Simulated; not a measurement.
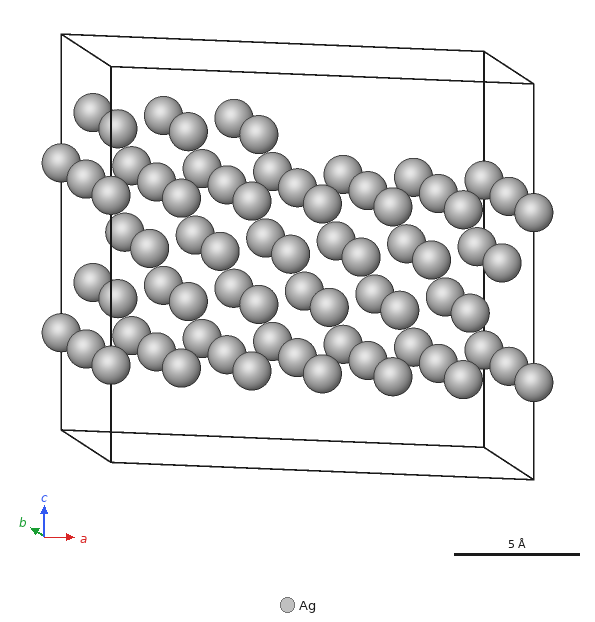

*The input geometry (spheres-only view of the 1 × 2 repeat of the cell, with the vacuum cut short, seen slightly off an axis). An atom can appear more than once, as a periodic image.*

Ag: geometry relaxation (part 1 of 3)

- system: Ag (slab, 27 atoms in the cell)
- method: DFT PBEsol, scalar-relativistic, plane waves, PAW, no spin polarisation

The structure derives from an entry of the Crystallography Open Database. The input holds or restrains some coordinates. It belongs to a series of runs on one base structure; here: stripe of 3 of 6 rows, two steps.

### Input file
```yaml
crystal:
  lattice:
    - [17.2014100809, 0.0, 0.0]
    - [-1.4334508401, 2.4828096852, 0.0]
    - [0.0, 0.0, 21.3632616788]
  atoms:
    - { symbol: Ag, position: [0.0, 0.0, 0.0702139974] }
    - { symbol: Ag, position: [0.0555555556, 0.6666666667, 0.1797860026] }
    - { symbol: Ag, position: [0.1111111111, 0.3333333333, 0.2893580078] }
    - { symbol: Ag, position: [0.1666666667, 1.0, 0.0702139974] }
    - { symbol: Ag, position: [0.2222222222, 0.6666666667, 0.1797860026] }
    - { symbol: Ag, position: [0.2777777778, 0.3333333333, 0.2893580078] }
    - { symbol: Ag, position: [0.3333333333, 1.0, 0.0702139974] }
    - { symbol: Ag, position: [0.3888888889, 0.6666666667, 0.1797860026] }
    - { symbol: Ag, position: [0.4444444444, 0.3333333333, 0.2893580078] }
    - { symbol: Ag, position: [0.5, 0.0, 0.0702139974] }
    - { symbol: Ag, position: [0.5555555556, 0.6666666667, 0.1797860026] }
    - { symbol: Ag, position: [0.6111111111, 0.3333333333, 0.2893580078] }
    - { symbol: Ag, position: [0.6666666667, 1.0, 0.0702139974] }
    - { symbol: Ag, position: [0.7222222222, 0.6666666667, 0.1797860026] }
    - { symbol: Ag, position: [0.7777777778, 0.3333333333, 0.2893580078] }
    - { symbol: Ag, position: [0.8333333333, 1.0, 0.0702139974] }
    - { symbol: Ag, position: [0.8888888889, 0.6666666667, 0.1797860026] }
    - { symbol: Ag, position: [0.9444444444, 0.3333333333, 0.2893580078] }
    - { symbol: Ag, position: [0.0, 0.0, 0.398930013] }
    - { symbol: Ag, position: [0.1666666667, 0.0, 0.398930013] }
    - { symbol: Ag, position: [0.3333333333, 0.0, 0.398930013] }
    - { symbol: Ag, position: [0.5, 0.0, 0.398930013] }
    - { symbol: Ag, position: [0.6666666667, 0.0, 0.398930013] }
    - { symbol: Ag, position: [0.8333333333, 0.0, 0.398930013] }
    - { symbol: Ag, position: [0.0555555556, 0.6666666667, 0.5085020182] }
    - { symbol: Ag, position: [0.2222222222, 0.6666666667, 0.5085020182] }
    - { symbol: Ag, position: [0.3888888889, 0.6666666667, 0.5085020182] }
basis:
  ecutwfc: 420
kpoints:
  mp_grid: { grid: [2, 12, 1] }
hamiltonian:
  xc: pbesol
scf:
  occupations: { method: gaussian, width: 0.1 }
output:
  forces: true
  eigenvalues: true
  populations: true
  write_density: true
  write_potential: true
  elf: true
  volumetric_format: npy
relax:
  adjacent_minimum: "off"
  f_tol: 0.02
  max_steps: 45
  constraints: [{ sites: [0, 1, 3, 4, 6, 7, 9, 10, 12, 13, 15, 16] }]
efield:
  axis: 3
  dipole_correction: true
  ramp_width: 0.04
```

Launch command:
```bash
dft run input.yaml --threads 4 --pin off --max-ram 9216MiB --backend cpu --events-out ev --progress --plain --runs-dir out
```

### Log
```
Engine: dft, aarch64-unknown-linux-gnu
Pseudopotentials: kind: paw
Pseudopotential: Ag, paw, valence charge 19, recommended cutoff 420 eV (normal), Ag.paw
Functional definition: PBEsol
  exchange = pbesol_x
  correlation = pbesol_c
Crystal: 27 atoms, lattice volume = 912.378 Å³
Basis set: ecut = 420 eV, 17791 PW (Γ), exchange–correlation on 240×40×288 points (8 copies of the dense FFT grid, shifted against one another)
Bands: 308, of which v1, the nominal top of the filled ones, is band 257 counted from 1 (256 counted from 0)
Symmetry: 2 space group operations
Space group: Pm (ITA 6), of the structure as read, at distance tolerance 9.7e-5 Å
k-points: 11 of 24 (time reversal used)
Non-local potential: Ag, projectors of the file, l = 0: 3, l = 1: 2, l = 2: 2, l = 3: 1
PAW form: soft (Blöchl's): semilocal exchange-correlation on the pseudo side does not see the compensation charge
PAW frozen core: Ag, regenerated for the run's functional, and the local potential with it (the file was generated under x = pbe(κ = 0.804, μ = 0.2195149727645171), c = pbe(β = 0.06672455060314922))
PAW one-centre angular grid: Ag, 590 points (default); XC on 64 Gauss nodes
Initial density: superposition of atomic densities (neutral atoms: chi_scale 0, normalization atom), corrected by the library's trained network
Initial wavefunctions: pseudopotential atomic-orbital guess
Functional: x = pbesol(κ = 0.804, μ = 0.12345679012345678), c = pbesol(β = 0.046)
SCF iter   1: F=—  HF=-203094.748439 eV  |F-HF|=—  |Δ(HF+E_count)|=         —  Δρ=6.63e-3  dr2=7.58e-1  ethr=1.77e-3  p=0.055 e·Å  D=1.09e-2 V/Å  ΔV_dip=-0.23 eV  dr2_dipole=1.72e-2  V_vac-E_F(+/−)=4.38/4.61 eV  ⟨swp⟩=5.8  Hψ=12524  notcnv=0  defer=313
efield: sawtooth ramp at fractional position 0.7694 (placed from the atoms, in the widest stretch of the axis that holds none; the zero of the levels goes with the place), width 0.0400; the density the first Hamiltonian is built on has a dipole p = 0.055 e·Å; the dipole correction subtracts the counter field D = 1.09e-2 V/Å, which shifts the + side's vacuum level by -0.23 eV against the − side's; the planar-averaged density in the ramp window peaks in size at 1.4e-4 e/Å³
preconditioner: auto → LDOS  [metal: Δε(μ)=0.058 eV  Ē_g=9.434 eV  σ=0.100 eV  W_gap=0.31  n_scr=216 (ndim 8)  ℏωp=21.2 eV  f_vac=0.464  D(μ)=5.06/eV (n_scr^D=26)  β→1.0]
SCF iter   2: F=—  HF=-203094.944963 eV  |F-HF|=—  |Δ(HF+E_count)|=   1.97e-1  Δρ=1.12e-2  dr2=1.21e0  ethr=1.48e-4  p=0.042 e·Å  D=8.38e-3 V/Å  ΔV_dip=-0.18 eV  dr2_dipole=3.17e-2  V_vac-E_F(+/−)=4.38/4.56 eV  ⟨swp⟩=2.0  Hψ=6832  notcnv=0  defer=461
SCF iter   3: F=—  HF=-203094.640636 eV  |F-HF|=—  |Δ(HF+E_count)|=   3.04e-1  Δρ=1.57e-3  dr2=1.90e-2  ethr=1.48e-4  p=0.053 e·Å  D=1.04e-2 V/Å  ΔV_dip=-0.22 eV  dr2_dipole=3.27e-4  V_vac-E_F(+/−)=4.36/4.58 eV  ⟨swp⟩=2.1  Hψ=5543  notcnv=0  defer=461
SCF iter   4: F=—  HF=-203094.635189 eV  |F-HF|=—  |Δ(HF+E_count)|=   5.45e-3  Δρ=1.90e-4  dr2=8.39e-4  ethr=3.71e-6  p=0.052 e·Å  D=1.04e-2 V/Å  ΔV_dip=-0.22 eV  dr2_dipole=1.05e-7  V_vac-E_F(+/−)=4.36/4.58 eV  ⟨swp⟩=2.7  Hψ=5768  notcnv=0  defer=400
SCF iter   5: F=—  HF=-203094.634476 eV  |F-HF|=—  |Δ(HF+E_count)|=   7.13e-4  Δρ=7.30e-5  dr2=7.23e-5  ethr=1.64e-7  p=0.052 e·Å  D=1.03e-2 V/Å  ΔV_dip=-0.22 eV  dr2_dipole=2.37e-6  V_vac-E_F(+/−)=4.35/4.57 eV  ⟨swp⟩=2.5  Hψ=5298  notcnv=0  defer=372
iter 6 did not close the SCF: its close was put off until two iterations running show no level that it waits for move by more than its bar (scf_convergence_deferred on its scf_iter line)
SCF iter   6: F=-203094.634468 eV  HF=-203094.634473 eV  |F-HF|=5.54e-6  |Δ(HF+E_count)|=   2.21e-6  Δρ=3.00e-5  dr2=9.84e-6  ethr=1.95e-9  p=0.052 e·Å  D=1.03e-2 V/Å  ΔV_dip=-0.22 eV  dr2_dipole=6.02e-10  V_vac-E_F(+/−)=4.35/4.57 eV  ⟨swp⟩=22.4  Hψ=36959  notcnv=0
iter 7 did not close the SCF: its close was put off until two iterations running show no level that it waits for move by more than its bar (scf_convergence_deferred on its scf_iter line)
SCF iter   7: F=-203094.634472 eV  HF=-203094.634473 eV  |F-HF|=1.00e-6  |Δ(HF+E_count)|=   9.13e-7  Δρ=8.33e-6  dr2=1.70e-6  ethr=1.92e-9  p=0.052 e·Å  D=1.03e-2 V/Å  ΔV_dip=-0.22 eV  dr2_dipole=1.82e-7  V_vac-E_F(+/−)=4.35/4.57 eV  ⟨swp⟩=11.1  Hψ=27307  notcnv=0
SCF iter   8: F=-203094.634472 eV  HF=-203094.634473 eV  |F-HF|=8.80e-8  |Δ(HF+E_count)|=   4.31e-9  Δρ=3.36e-6  dr2=2.60e-7  ethr=3.31e-10  p=0.052 e·Å  D=1.03e-2 V/Å  ΔV_dip=-0.22 eV  dr2_dipole=3.19e-8  V_vac-E_F(+/−)=4.35/4.57 eV  ⟨swp⟩=10.8  Hψ=24773  notcnv=0
WARN: efield: at this solve's end the planar-averaged density reaches 1.32e-5 e/Å³ inside the ramp window [0.7225, 0.8562] (bound 1e-5 e/Å³); the window's nearer edge stands 4.57 Å from this solve's nearest atom along the axis. Its work functions, free energy, forces, stress, dipole, levels and responses can be off, and this figure does not tell by how much. A short vacuum, a low `basis.ecutwfc` or `basis.ecutrho_ratio` and negative occupations (`scf.occupations.method`) can put density there. See the manual's quickstart, § The vacuum guard
SCF 1 converged in 8 iterations: F = -203094.634472 eV  dr2 = 2.60e-7
  greatest PAW one-centre occupation: 1.001 electrons in one spin orbital (limit 2), on the Ag atom at site 5 (counted from 0), in its partial waves of l = 0
relax step   1: F+E_penalty+E_count = -203094.63447243 eV  Δ(F+E_penalty+E_count) = +0.000e0 eV  max|allowed force component| = 3.171e-1 eV/Å  Δτ_max = 0.0000 Å  (8 SCF iters, dr2 threshold 1.00e-5 eV, accepted)
Initial density: handed on by an earlier stage of this run
Initial wavefunctions: those handed on with the density
iter 1 solved again at ethr=3.16e-5 eV; its pass at ethr=3.10e-3 eV (dr2=1.62e-1 eV) is discarded
SCF iter   1: F=—  HF=-203094.763303 eV  |F-HF|=—  |Δ(HF+E_count)|=         —  Δρ=3.84e-3  dr2=1.43e-1  ethr=3.16e-5  p=0.052 e·Å  D=1.03e-2 V/Å  ΔV_dip=-0.22 eV  dr2_dipole=1.49e-3  V_vac-E_F(+/−)=4.34/4.56 eV  ⟨swp⟩=2.0  Hψ=12322  notcnv=0  defer=445
efield: sawtooth ramp at fractional position 0.7671 (placed anew in the vacuum of the place that an earlier solve handed on: the zero of the levels moves with the ramp), width 0.0400; the density the first Hamiltonian is built on has a dipole p = 0.052 e·Å; the dipole correction subtracts the counter field D = 1.03e-2 V/Å, which shifts the + side's vacuum level by -0.22 eV against the − side's; the planar-averaged density in the ramp window peaks in size at 8.3e-6 e/Å³
preconditioner: auto → LDOS  [metal: Δε(μ)=0.077 eV  Ē_g=9.500 eV  σ=0.100 eV  W_gap=0.39  n_scr=216 (ndim 8)  ℏωp=21.2 eV  f_vac=0.471  D(μ)=5.36/eV (n_scr^D=30)  β→1.0]
SCF iter   2: F=—  HF=-203094.772756 eV  |F-HF|=—  |Δ(HF+E_count)|=   9.45e-3  Δρ=4.48e-3  dr2=2.12e-1  ethr=2.79e-5  p=0.033 e·Å  D=6.64e-3 V/Å  ΔV_dip=-0.14 eV  dr2_dipole=9.51e-6  V_vac-E_F(+/−)=4.43/4.57 eV  ⟨swp⟩=2.3  Hψ=5817  notcnv=0  defer=445
SCF iter   3: F=—  HF=-203094.716604 eV  |F-HF|=—  |Δ(HF+E_count)|=   5.62e-2  Δρ=7.21e-4  dr2=8.46e-3  ethr=2.79e-5  p=0.047 e·Å  D=9.30e-3 V/Å  ΔV_dip=-0.20 eV  dr2_dipole=3.28e-3  V_vac-E_F(+/−)=4.36/4.56 eV  ⟨swp⟩=2.0  Hψ=5535  notcnv=0  defer=445
SCF iter   4: F=—  HF=-203094.715678 eV  |F-HF|=—  |Δ(HF+E_count)|=   9.26e-4  Δρ=1.99e-4  dr2=4.50e-4  ethr=1.65e-6  p=0.048 e·Å  D=9.48e-3 V/Å  ΔV_dip=-0.20 eV  dr2_dipole=1.21e-6  V_vac-E_F(+/−)=4.36/4.56 eV  ⟨swp⟩=2.0  Hψ=5549  notcnv=0  defer=446
SCF iter   5: F=—  HF=-203094.714976 eV  |F-HF|=—  |Δ(HF+E_count)|=   7.02e-4  Δρ=7.95e-5  dr2=1.51e-4  ethr=8.77e-8  p=0.048 e·Å  D=9.56e-3 V/Å  ΔV_dip=-0.20 eV  dr2_dipole=4.33e-5  V_vac-E_F(+/−)=4.36/4.56 eV  ⟨swp⟩=2.2  Hψ=5328  notcnv=0  defer=449
SCF iter   6: F=—  HF=-203094.714965 eV  |F-HF|=—  |Δ(HF+E_count)|=   1.06e-5  Δρ=2.24e-5  dr2=1.25e-5  ethr=2.95e-8  p=0.048 e·Å  D=9.58e-3 V/Å  ΔV_dip=-0.20 eV  dr2_dipole=4.69e-6  V_vac-E_F(+/−)=4.36/4.56 eV  ⟨swp⟩=2.0  Hψ=4613  notcnv=0  defer=449
SCF iter   7: F=-203094.714966 eV  HF=-203094.714967 eV  |F-HF|=9.89e-7  |Δ(HF+E_count)|=   1.76e-6  Δρ=9.72e-6  dr2=1.48e-6  ethr=1.22e-9  p=0.048 e·Å  D=9.61e-3 V/Å  ΔV_dip=-0.21 eV  dr2_dipole=4.13e-7  V_vac-E_F(+/−)=4.36/4.56 eV  ⟨swp⟩=19.7  Hψ=29177  notcnv=0
SCF 2 converged in 7 iterations: F = -203094.714966 eV  dr2 = 1.48e-6
relax step   2: F+E_penalty+E_count = -203094.71496611 eV  Δ(F+E_penalty+E_count) = -8.049e-2 eV  max|allowed force component| = 1.208e-1 eV/Å  Δτ_max = 0.1917 Å  (7 SCF iters, dr2 threshold 6.28e-6 eV, accepted)
SCF iter   1: F=—  HF=-203094.719708 eV  |F-HF|=—  |Δ(HF+E_count)|=         —  Δρ=4.20e-4  dr2=1.68e-3  ethr=3.89e-6  p=0.048 e·Å  D=9.61e-3 V/Å  ΔV_dip=-0.21 eV  dr2_dipole=9.85e-5  V_vac-E_F(+/−)=4.36/4.56 eV  ⟨swp⟩=3.0  Hψ=7377  notcnv=0  defer=469
efield: sawtooth ramp at fractional position 0.7671 (handed on by an earlier solve), width 0.0400; the density the first Hamiltonian is built on has a dipole p = 0.048 e·Å; the dipole correction subtracts the counter field D = 9.61e-3 V/Å, which shifts the + side's vacuum level by -0.21 eV against the − side's; the planar-averaged density in the ramp window peaks in size at 8.1e-6 e/Å³
preconditioner: auto → LDOS  [metal: Δε(μ)=0.071 eV  Ē_g=9.501 eV  σ=0.100 eV  W_gap=0.37  n_scr=216 (ndim 8)  ℏωp=21.2 eV  f_vac=0.471  D(μ)=5.61/eV (n_scr^D=30)  β→1.0]
SCF iter   2: F=—  HF=-203094.719748 eV  |F-HF|=—  |Δ(HF+E_count)|=   4.00e-5  Δρ=4.27e-4  dr2=2.33e-3  ethr=3.28e-7  p=0.049 e·Å  D=9.76e-3 V/Å  ΔV_dip=-0.21 eV  dr2_dipole=1.61e-5  V_vac-E_F(+/−)=4.35/4.56 eV  ⟨swp⟩=2.5  Hψ=6990  notcnv=0  defer=469
SCF iter   3: F=—  HF=-203094.719241 eV  |F-HF|=—  |Δ(HF+E_count)|=   5.06e-4  Δρ=1.28e-4  dr2=1.90e-4  ethr=3.28e-7  p=0.048 e·Å  D=9.45e-3 V/Å  ΔV_dip=-0.20 eV  dr2_dipole=2.14e-5  V_vac-E_F(+/−)=4.36/4.56 eV  ⟨swp⟩=2.0  Hψ=5578  notcnv=0  defer=469
SCF iter   4: F=—  HF=-203094.718563 eV  |F-HF|=—  |Δ(HF+E_count)|=   6.78e-4  Δρ=4.69e-5  dr2=3.09e-5  ethr=3.71e-8  p=0.048 e·Å  D=9.47e-3 V/Å  ΔV_dip=-0.20 eV  dr2_dipole=3.34e-6  V_vac-E_F(+/−)=4.36/4.56 eV  ⟨swp⟩=2.3  Hψ=5481  notcnv=0  defer=469
SCF iter   5: F=-203094.718557 eV  HF=-203094.718558 eV  |F-HF|=5.87e-7  |Δ(HF+E_count)|=   5.37e-6  Δρ=5.58e-6  dr2=5.60e-7  ethr=1.78e-10  p=0.048 e·Å  D=9.47e-3 V/Å  ΔV_dip=-0.20 eV  dr2_dipole=2.18e-7  V_vac-E_F(+/−)=4.36/4.56 eV  ⟨swp⟩=16.5  Hψ=31051  notcnv=0
SCF 3 converged in 5 iterations: F = -203094.718557 eV  dr2 = 5.60e-7
relax step   3: F+E_penalty+E_count = -203094.71855704 eV  Δ(F+E_penalty+E_count) = -3.591e-3 eV  max|allowed force component| = 1.013e-2 eV/Å  Δτ_max = 0.0241 Å  (5 SCF iters, dr2 threshold 9.12e-7 eV, accepted)
iter 1 solved again at ethr=1.10e-10 eV; its pass at ethr=3.10e-3 eV (dr2=5.63e-7 eV) is discarded
SCF iter   1: F=—  HF=-203094.718576 eV  |F-HF|=—  |Δ(HF+E_count)|=         —  Δρ=5.58e-6  dr2=5.63e-7  ethr=1.10e-10  p=0.048 e·Å  D=9.47e-3 V/Å  ΔV_dip=-0.20 eV  dr2_dipole=2.23e-7  V_vac-E_F(+/−)=4.36/4.56 eV  ⟨swp⟩=1.0  Hψ=7898  notcnv=0
efield: sawtooth ramp at fractional position 0.7671 (handed on by an earlier solve), width 0.0400; the density the first Hamiltonian is built on has a dipole p = 0.048 e·Å; the dipole correction subtracts the counter field D = 9.47e-3 V/Å, which shifts the + side's vacuum level by -0.20 eV against the − side's; the planar-averaged density in the ramp window peaks in size at 8.1e-6 e/Å³
preconditioner: auto → LDOS  [metal: Δε(μ)=0.071 eV  Ē_g=9.499 eV  σ=0.100 eV  W_gap=0.37  n_scr=216 (ndim 8)  ℏωp=21.2 eV  f_vac=0.471  D(μ)=5.58/eV (n_scr^D=30)  β→1.0]
SCF iter   2: F=—  HF=-203094.718558 eV  |F-HF|=—  |Δ(HF+E_count)|=   1.82e-5  Δρ=6.85e-6  dr2=6.90e-7  ethr=1.10e-10  p=0.048 e·Å  D=9.46e-3 V/Å  ΔV_dip=-0.20 eV  dr2_dipole=1.15e-8  V_vac-E_F(+/−)=4.36/4.56 eV  ⟨swp⟩=2.0  Hψ=5545  notcnv=0
SCF iter   3: F=-203094.718558 eV  HF=-203094.718558 eV  |F-HF|=1.09e-7  |Δ(HF+E_count)|=   1.17e-7  Δρ=1.96e-6  dr2=8.80e-8  ethr=1.95e-11  p=0.048 e·Å  D=9.46e-3 V/Å  ΔV_dip=-0.20 eV  dr2_dipole=3.64e-8  V_vac-E_F(+/−)=4.36/4.56 eV  ⟨swp⟩=9.9  Hψ=23893  notcnv=0
SCF 4 converged in 3 iterations: F = -203094.718558 eV  dr2 = 8.80e-8
relax step   4: F+E_penalty+E_count = -203094.71855751 eV  Δ(F+E_penalty+E_count) = -4.719e-7 eV  max|allowed force component| = 1.011e-2 eV/Å  Δτ_max = 0.0000 Å  (3 SCF iters, accepted)
```

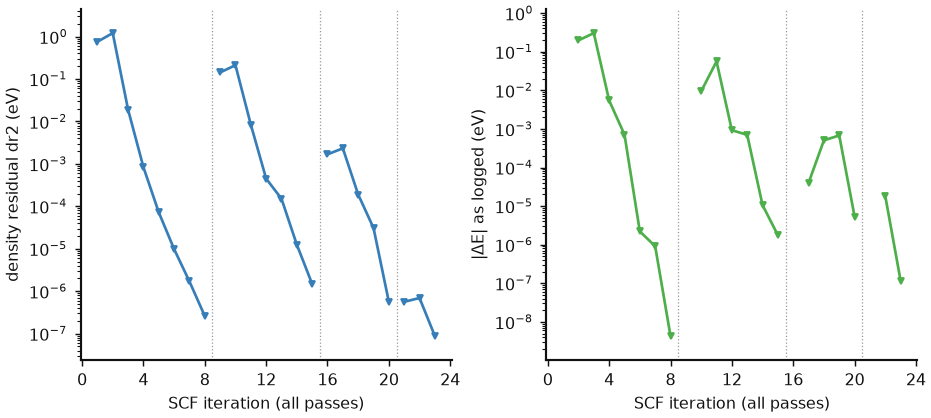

*Convergence of the self-consistent field: density residual dr2 and size of the energy change against the SCF iteration. The dotted lines part the SCF passes of the relaxation: geometry steps, rejected trials and re-solves on a re-selected basis.*

The passes take 8, 7, 5 and 3 iterations.

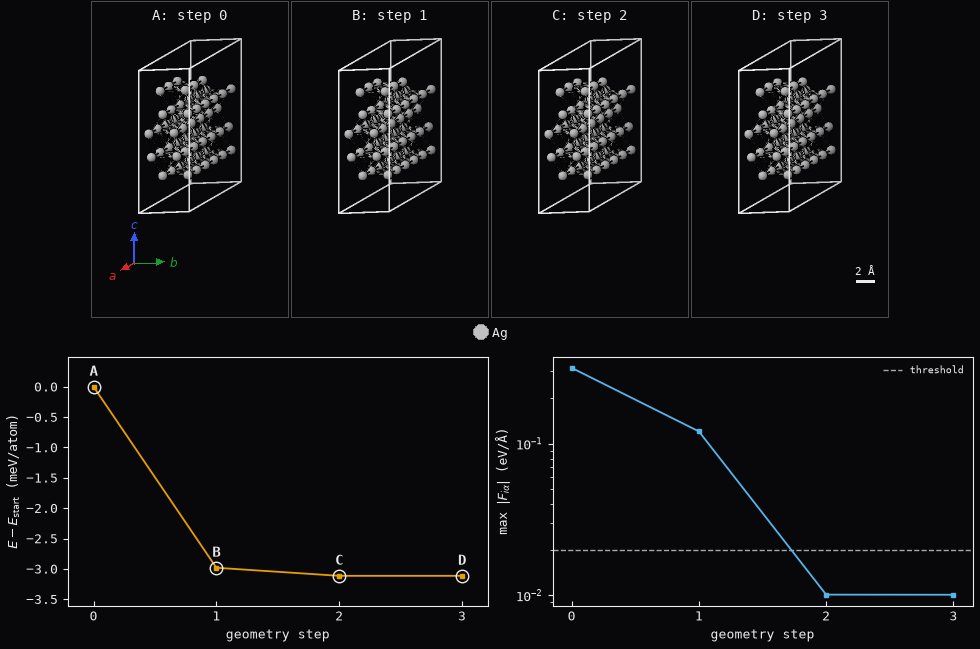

*Frames of the restrained relaxation (ball-and-stick view of the 1 × 2 repeat of the cell, with the vacuum cut short (origin shifted), seen slightly off an axis) above the curves, on which the letters mark them (the first geometry is step 0 here and step 1 in the log).*

Cost: the PBEsol relaxation behind this (27 atoms in its input) took 10 min of wall time on 4 threads of Arm Neoverse V1, with a peak memory of 5.7 GiB. The host was shared, and the program was a development build.
